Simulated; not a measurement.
# A series of single points on Si

System: Si (P6₃/mmc, 2 atoms in the cell).
Method: DFT PBE+D3(BJ), scalar-relativistic, plane waves, PAW, no spin polarisation.

The 8 runs differ only in the geometry, by a strain of the cell at fixed fractional positions. Against run 5, the strain is εxx = η and εyy = η. The structure derives from a Materials Project entry.

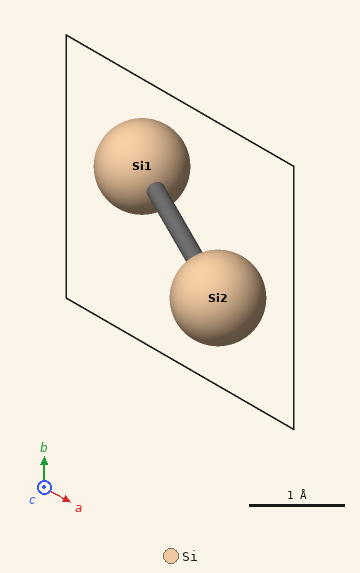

Figure 1. The structure of run 5 (ball-and-stick view of the cell of the calculation, along the c axis; atoms are numbered from 1 in the order of the input).

**Input of run 5**
```yaml
crystal:
  lattice:
    - [2.7688472049, 0.0, 0.0]
    - [-1.3844236024, 2.3978920186, 0.0]
    - [0.0, 0.0, 4.5089914857]
  atoms:
    - { symbol: Si, position: [0.3333333333, 0.6666666667, 0.25] }
    - { symbol: Si, position: [0.6666666667, 0.3333333333, 0.75] }
basis:
  ecutwfc: 420
kpoints:
  mp_grid: { grid: [24, 24, 14] }
hamiltonian:
  xc: pbe
  dispersion: d3bj
scf:
  occupations: { method: gaussian, width: 0.15 }
output:
  forces: true
  stress: true
  eigenvalues: true
```

Command:
```bash
dft run input.yaml --threads 1 --pin off --max-ram 2560MiB --backend cpu --events-out ev --progress --plain --runs-dir out
```

Lattice vectors (Å) and fractional positions of run 5:
```
   2.768847    0.000000    0.000000
  -1.384424    2.397892    0.000000
   0.000000    0.000000    4.508991
Si  0.333333  0.666667  0.250000
Si  0.666667  0.333333  0.750000
```

Run 7 differs from it as follows:
```diff
-    - [2.7688472049, 0.0, 0.0]
-    - [-1.3844236024, 2.3978920186, 0.0]
+    - [2.8677346051, 0.0, 0.0]
+    - [-1.4338673025, 2.4835310193, 0.0]
```

**Results, with one run withheld**

| run | strain parameter η (%) | free energy per atom, from the lowest run given (meV) | pressure (GPa) |
| --- | --- | --- | --- |
| 1 | −14.2857 | 279.61 | 37.61 |
| 2 | −11.9048 | 133.95 | 23.60 |
| 3 | −9.5238 | 46.53 | 13.27 |
| 4 | −7.1429 | 0.00 | 5.72 |
| 5 | 0.0000 | 26.27 | −7.84 |
| 6 | 2.3810 | 70.32 | −10.40 |
| 7 | 3.5714 | ? | ? |
| 8 | 4.7619 | 126.40 | −12.33 |

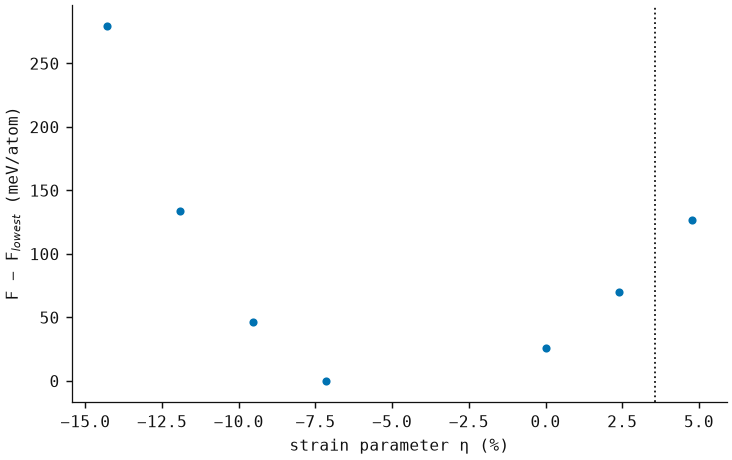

Figure 2. Free energy per atom of the runs given; the dotted line marks run 7.

Fit the runs given and predict run 7.

A cubic polynomial in the coordinate, fitted to the 7 runs given, misses them by at most 4.02 meV per atom. With x = η + 5.1020, it reads F = −18.072 − 1.8782 x + 2.5107 x² − 0.086014 x³ (meV per atom). At run 7 it gives 98.39 meV per atom, and the run itself gives 97.16. The fit has its minimum at η = −4.7205 %.

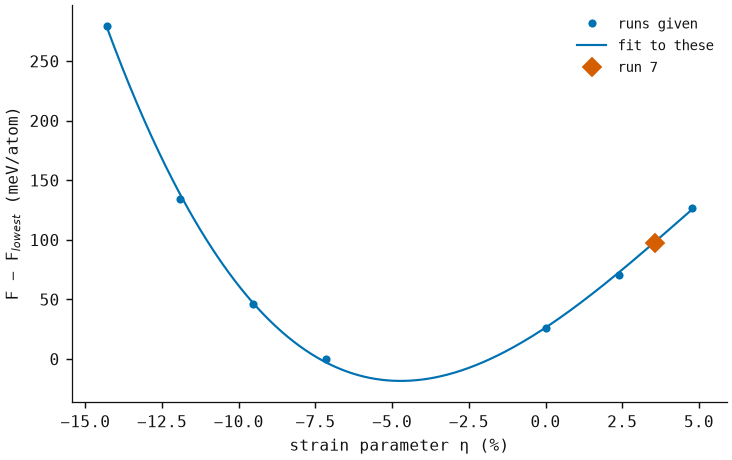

Figure 3. The fit and the withheld run.

**Output, shortened to warnings, some set-up lines, iterations and results (run 7)**
```
Basis set: ecut = 420 eV, 627 PW (Γ), exchange–correlation on 40×40×64 points (8 copies of the dense FFT grid, shifted against one another)
Symmetry: 24 space group operations
k-points: 488 of 8064
Initial density: superposition of atomic densities (neutral atoms: chi_scale 0, normalization atom), corrected by the library's trained network
[...]
SCF iter   1: F=—  HF=-1271.282990 eV  |F-HF|=—  |Δ(HF+E_count)|=         —  Δρ=2.33e-3  dr2=8.58e-4  ethr=1.77e-3  ⟨swp⟩=5.1  Hψ=28983  notcnv=0
SCF iter   2: F=—  HF=-1271.283342 eV  |F-HF|=—  |Δ(HF+E_count)|=   3.52e-4  Δρ=1.43e-3  dr2=3.39e-4  ethr=1.07e-5  ⟨swp⟩=1.8  Hψ=8321  notcnv=0
SCF iter   3: F=—  HF=-1271.283532 eV  |F-HF|=—  |Δ(HF+E_count)|=   1.91e-4  Δρ=8.49e-5  dr2=1.24e-6  ethr=4.24e-6  ⟨swp⟩=1.8  Hψ=5067  notcnv=0
SCF iter   4: F=—  HF=-1271.283549 eV  |F-HF|=—  |Δ(HF+E_count)|=   1.66e-5  Δρ=2.20e-5  dr2=6.29e-8  ethr=1.55e-8  ⟨swp⟩=2.1  Hψ=5574  notcnv=0
SCF iter   5: F=-1271.283549 eV  HF=-1271.283549 eV  |F-HF|=9.46e-11  |Δ(HF+E_count)|=   1.26e-7  Δρ=1.47e-6  dr2=5.92e-10  ethr=7.86e-10  ⟨swp⟩=2.1  Hψ=5717  notcnv=0
SCF iter   6: F=-1271.283549 eV  HF=-1271.283549 eV  |F-HF|=1.82e-12  |Δ(HF+E_count)|=  5.16e-11  Δρ=1.54e-7  dr2=5.46e-12  ethr=7.40e-12  ⟨swp⟩=1.7  Hψ=13523  notcnv=0
SCF 1 converged in 6 iterations: F = -1271.283549 eV  dr2 = 5.46e-12
SCF converged after 6 iterations
Free energy (F): -1271.283549 eV
Harris-Foulkes:  -1271.283549 eV  (|F-HF|=1.82e-12)
Internal energy: -1271.273584 eV  (E = F + TS)
E sigma→0 (E₀):  -1271.278566 eV
Entropy (-TS):   -0.009965 eV (-4.983 meV/atom)
Fermi energy:    9.307238 eV
--- Per-component energies (eV) ---
  E_band       = 31.865475
  E_kinetic    = 77.898107
  E_local      = -2.131132  (includes V_loc(G=0)·N_el)
  E_nonlocal   = 50.518184
  E_hartree    = 1.264763
  E_xc         = -110.439421
  E_vxc        = -93.504825  (∫ρ·V_xc dr)
  E_paw        = -1023.909764  (= ΣΔE_a)
  E_vpaw       = -3.444401  (= ΣTr[D̂ρ^β])
  E_aug_tail   = 0.000014  (compensation charges beyond the density's cutoff)
  E_ewald      = -263.704330
  E_disp       = -0.770004  (pairwise vdW)
  E_smearing   = -0.009965  (= −TS)
  E_closure    = 0.000000  (closes the sum)
  Σ components = -1271.283549   (vs F -1271.283549, Δ=0.00e0)
--- Forces (eV/Å), atoms counted from 1 ---
  atom   1  Si     0.00000000    -0.00000000     0.00000000
  atom   2  Si    -0.00000000     0.00000000     0.00000000
  max |Σ_I F_I| component: 7.40e-17 eV/Å
--- Stress (GPa, compression-positive) ---
      -12.233807       0.000000       0.000000
        0.000000     -12.233807      -0.000000
        0.000000      -0.000000      -9.873976
  P = ⅓ Tr σ = -11.4472 GPa (-114.472 kbar)
```

Cost: 8 timed runs behind this (PBE+D3(BJ) single point; inputs of 2 atoms) took 4 to 5.6 s of wall time each (median 4.9 s), on one thread of Intel Xeon at 2.7 GHz. The hosts were shared with other jobs. The program was a development build.
